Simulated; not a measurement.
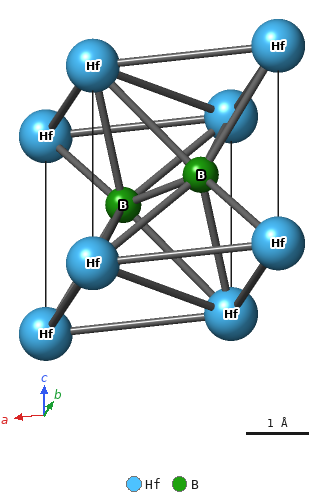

Normal modes of solid HfB2, space group P6/mmm (No. 191), at the zone centre. A ball-and-stick model of the cell of the calculation, seen from a free direction.

All numbers below come from an electronic-structure code, DFT PBE, scalar-relativistic, plane waves, PAW. Settings: plane-wave cutoff 420 eV; k-point mesh 18 × 18 × 14; occupations fermi dirac; smearing width 0.15 eV; no spin polarisation.

The frequencies depend somewhat on the k-mesh and the smearing.

Which optical modes does it have, at what frequencies, and is it stable there?

Answer. The calculation's cell holds 3 atoms, so there are 6 optical modes, in 4 levels. The optical modes span E₁u + A₂u + B₁g + E₂g. No level is unstable.

```
level  symmetry  frequency (cm⁻¹)         activity
    1       E₁u               436  infrared-active
    2       A₂u               462  infrared-active
    3       B₁g               534           silent
    4       E₂g               797     Raman-active
```

In this calculation the crystal has no gap, so free carriers would screen its infrared response.

The displacement patterns (one member of each degenerate set):

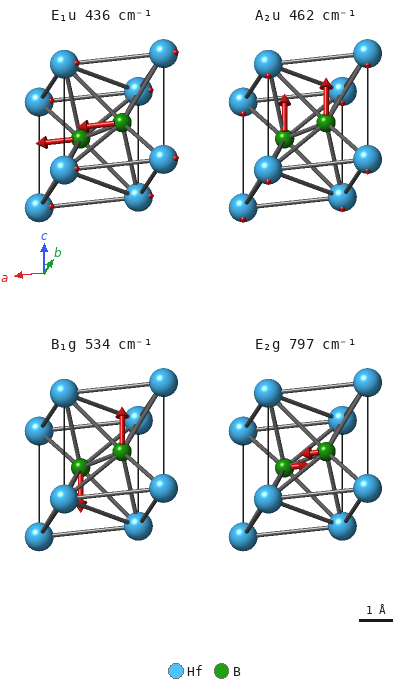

The PBE phonon run behind this took 5.3 min on one thread of Arm Neoverse N1, with a peak memory of 1.6 GiB. Command: `dft run input.yaml --threads 1 --pin off --max-ram 2560MiB --backend cpu --events-out ev --progress --plain --runs-dir out`. The host was shared, so the time is rough. The program was a development build.
